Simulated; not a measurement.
# Mending a single-point calculation on AlN

System: AlN (2 atoms in the cell).
Method of run A: DFT, PBEsol, plane waves, PAW, no spin polarisation.

The structure derives from a Materials Project entry. The run did not end well. Text and figures count atoms from 1; the logs count them from 0 in places.

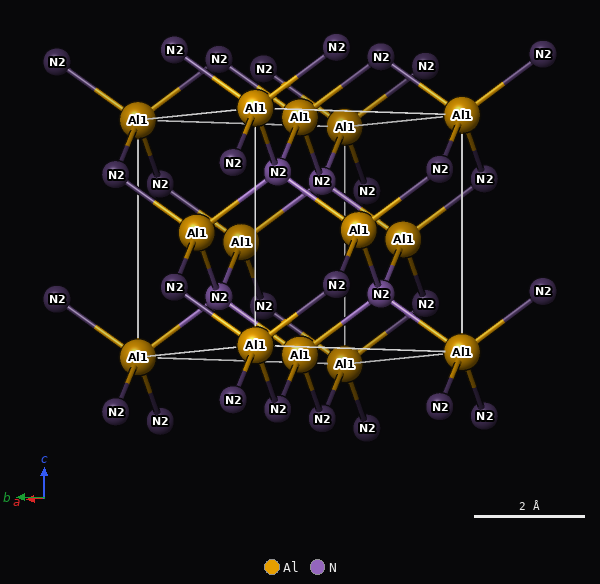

The structure (ball-and-stick view of the cell 4 times as large as that of the calculation, set on its symmetry axes, seen at an oblique angle; neighbours outside the cell are drawn fainter; atoms are numbered from 1 in the order of the input).

### The input, run A
```yaml
crystal:
  lattice:
    - [0.0, 2.1741493606, 2.1741493606]
    - [2.1741493606, 0.0, 2.1741493606]
    - [2.1741493606, 2.1741493606, 0.0]
  atoms:
    - { symbol: Al, position: [0.0, 0.0, 0.0] }
    - { symbol: "N", position: [0.75, 0.75, 0.75] }
basis:
  ecutwfc: 420
kpoints:
  mp_grid: { grid: [10, 10, 10] }
hamiltonian:
  xc: pbesol
scf:
  occupations: { method: fixed }
  mixing: { algorithm: anderson, beta: 1.0, ndim: 1, preconditioner: none }
  max_iter: 100
output:
  forces: true
  eigenvalues: true
  stress: true
```

Command:
```bash
dft run input.yaml --threads 1 --pin off --max-ram 3072MiB --backend cpu --events-out ev --progress --plain --runs-dir out
```

Hardware: 1 thread of AMD EPYC (Zen 5), 64 GiB of memory available, shared host.

### Output, shortened to warnings, some set-up lines, iterations and results (run A)
```
Error: did not converge after 100 iterations: dr2 = 3.61e2 (threshold 1.00e-7), under the density mixer `anderson`; at k-index 0, counted from 0 in this SCF's own list of k-points, the highest band that the last eigensolve's fill by count filled, -23.366442 eV, and the lowest that it left empty, 7.698603 eV, lay 3.107e1 eV apart, the closest at any k-point: where those lie closer than the levels …
Basis set: ecut = 420 eV, 411 PW (Γ), exchange–correlation on 48×48×48 points (8 copies of the dense FFT grid, shifted against one another)
Symmetry: 24 space group operations
k-points: 47 of 1000 (time reversal used)
Initial density: superposition of atomic densities (neutral atoms: chi_scale 0, normalization atom), corrected by the library's trained network
[...]
SCF iter   1: F=—  HF=-905.914551 eV  |F-HF|=—  |Δ(HF+E_count)|=         —  Δρ=1.00e-2  dr2=2.18e-2  ethr=1.77e-3  ⟨swp⟩=4.7  Hψ=2496  notcnv=0  defer=13
SCF iter   2: F=—  HF=-905.927289 eV  |F-HF|=—  |Δ(HF+E_count)|=   1.27e-2  Δρ=1.80e-2  dr2=6.24e-2  ethr=2.73e-4  ⟨swp⟩=2.0  Hψ=1029  notcnv=0  defer=92
SCF iter   3: F=—  HF=-905.966038 eV  |F-HF|=—  |Δ(HF+E_count)|=   3.87e-2  Δρ=3.15e-2  dr2=1.90e-1  ethr=2.73e-4  ⟨swp⟩=3.0  Hψ=728  notcnv=0  defer=91
SCF iter   4: F=—  HF=-906.085571 eV  |F-HF|=—  |Δ(HF+E_count)|=   1.20e-1  Δρ=5.51e-2  dr2=5.78e-1  ethr=2.73e-4  ⟨swp⟩=3.4  Hψ=1057  notcnv=0  defer=90
SCF iter   5: F=—  HF=-906.443456 eV  |F-HF|=—  |Δ(HF+E_count)|=   3.58e-1  Δρ=9.51e-2  dr2=1.74e0  ethr=2.73e-4  ⟨swp⟩=3.8  Hψ=1204  notcnv=0  defer=92
[... 90 lines ...]
SCF iter  96: F=—  HF=-1064.333781 eV  |F-HF|=—  |Δ(HF+E_count)|=    2.02e1  Δρ=1.39e0  dr2=3.61e2  ethr=2.73e-4  ⟨swp⟩=5.2  Hψ=1671  notcnv=0  defer=79
SCF iter  97: F=—  HF=-1084.494956 eV  |F-HF|=—  |Δ(HF+E_count)|=    2.02e1  Δρ=1.39e0  dr2=3.61e2  ethr=2.73e-4  ⟨swp⟩=4.1  Hψ=1531  notcnv=0  defer=74
SCF iter  98: F=—  HF=-1064.333506 eV  |F-HF|=—  |Δ(HF+E_count)|=    2.02e1  Δρ=1.39e0  dr2=3.61e2  ethr=2.73e-4  ⟨swp⟩=7.0  Hψ=5885  notcnv=0
SCF iter  99: F=—  HF=-1084.494044 eV  |F-HF|=—  |Δ(HF+E_count)|=    2.02e1  Δρ=1.39e0  dr2=3.61e2  ethr=2.73e-4  ⟨swp⟩=6.7  Hψ=7130  notcnv=0
SCF iter 100: F=—  HF=-1064.346374 eV  |F-HF|=—  |Δ(HF+E_count)|=    2.01e1  Δρ=1.39e0  dr2=3.61e2  ethr=2.73e-4  ⟨swp⟩=8.0  Hψ=7988  notcnv=0
[...]
```

### What should be changed in this input?

A setting was made wrong on purpose: mixing far too strong (`scf.mixing`). Undamped mixing lets the charge slosh. The run did not converge: “did not converge after 100 iterations: dr2 = 3.61e2 (threshold 1.00e-7), under the density mixer `anderson` …” Its last values aren't those of a finished run.

A run of the same system that converges differs from this input as follows (lines with − go, lines with + come):
```diff
-  mixing: { algorithm: anderson, beta: 1.0, ndim: 1, preconditioner: none }
-  max_iter: 100
```

### Output, shortened to warnings, some set-up lines, iterations and results (run B)
```
Basis set: ecut = 420 eV, 411 PW (Γ), exchange–correlation on 48×48×48 points (8 copies of the dense FFT grid, shifted against one another)
Symmetry: 24 space group operations
k-points: 47 of 1000 (time reversal used)
Initial density: superposition of atomic densities (neutral atoms: chi_scale 0, normalization atom), corrected by the library's trained network
[...]
SCF iter   1: F=—  HF=-905.914551 eV  |F-HF|=—  |Δ(HF+E_count)|=         —  Δρ=1.00e-2  dr2=2.18e-2  ethr=1.77e-3  ⟨swp⟩=4.7  Hψ=2496  notcnv=0  defer=13
SCF iter   2: F=—  HF=-905.909058 eV  |F-HF|=—  |Δ(HF+E_count)|=   5.49e-3  Δρ=4.18e-3  dr2=2.75e-3  ethr=2.73e-4  ⟨swp⟩=2.6  Hψ=942  notcnv=0  defer=91
SCF iter   3: F=—  HF=-905.908202 eV  |F-HF|=—  |Δ(HF+E_count)|=   8.57e-4  Δρ=6.28e-4  dr2=4.15e-5  ethr=3.44e-5  ⟨swp⟩=2.4  Hψ=609  notcnv=0  defer=86
SCF iter   4: F=—  HF=-905.908231 eV  |F-HF|=—  |Δ(HF+E_count)|=   2.96e-5  Δρ=5.02e-5  dr2=1.66e-7  ethr=5.19e-7  ⟨swp⟩=1.7  Hψ=485  notcnv=0  defer=2
SCF iter   5: F=-905.908231 eV  HF=-905.908231 eV  |F-HF|=1.26e-9  |Δ(HF+E_count)|=   1.20e-7  Δρ=5.19e-6  dr2=2.06e-9  ethr=2.08e-9  ⟨swp⟩=2.1  Hψ=560  notcnv=0  defer=2
SCF iter   6: F=-905.908231 eV  HF=-905.908231 eV  |F-HF|=6.82e-12  |Δ(HF+E_count)|=   1.48e-9  Δρ=4.30e-7  dr2=1.81e-11  ethr=2.58e-11  ⟨swp⟩=3.1  Hψ=1943  notcnv=0
SCF 1 converged in 6 iterations: F = -905.908231 eV  dr2 = 1.81e-11
SCF converged after 6 iterations
Free energy (F): -905.908231 eV
Harris-Foulkes:  -905.908231 eV  (|F-HF|=6.82e-12)
Internal energy: -905.908231 eV  (E = F + TS)
E sigma→0 (E₀):  -905.908231 eV
Fermi energy:    7.014808 eV
--- Per-component energies (eV) ---
  E_band       = 15.480331
  E_kinetic    = 159.438574
  E_local      = -220.429509  (includes V_loc(G=0)·N_el)
  E_nonlocal   = 55.882572
  E_hartree    = 75.860036
  E_xc         = -100.876041
  E_vxc        = -107.692447  (∫ρ·V_xc dr)
  E_paw        = -577.884665  (= ΣΔE_a)
  E_vpaw       = -23.438981  (= ΣTr[D̂ρ^β])
  E_aug_tail   = 0.000093  (compensation charges beyond the density's cutoff)
  E_ewald      = -297.946528
  E_core_change = 0.047238  (= ΣΔE_core)
  E_smearing   = -0.000000  (= −TS)
  E_closure    = 0.000000  (closes the sum)
  Σ components = -905.908231   (vs F -905.908231, Δ=0.00e0)
--- Forces (eV/Å), atoms counted from 1 ---
  atom   1  Al    -0.00000000     0.00000000     0.00000000
  atom   2  N      0.00000000    -0.00000000    -0.00000000
  max |Σ_I F_I| component: 1.94e-16 eV/Å
--- Stress (GPa, compression-positive) ---
        4.205360      -0.000000      -0.000000
        0.000000       4.205360       0.000000
       -0.000000       0.000000       4.205360
  P = ⅓ Tr σ = 4.2054 GPa (42.054 kbar)
```

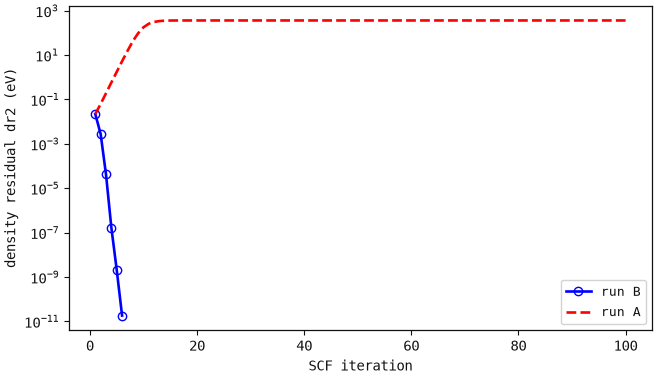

Convergence of the two runs: density residual dr2 against the SCF iteration. Run B takes 6 iterations in all, and run A stops after 100.

### The two runs side by side

| quantity | run A | run B |
| --- | --- | --- |
| outcome | not converged | converged |
| free energy per atom (eV) | – | −452.9541 |
| gap on the mesh (eV) | – | 3.20 |
| pressure (GPa) | – | 4.21 |
| volume per atom (Å³) | – | 10.28 |
| largest force (eV/Å) | – | 0.000 |
| SCF iterations | – | 6 |
| irreducible k-points | – | 47 |
| plane waves at Γ | – | 411 |

Time and hardware: of two timed runs behind this (inputs of 2 atoms; 1 unconverged or failed), the shorter lasted 0.41 s of wall time and the longer 4.8 s, on one thread of AMD EPYC 9R45 (Zen 5). The machines were shared with other jobs. The program was a development build.
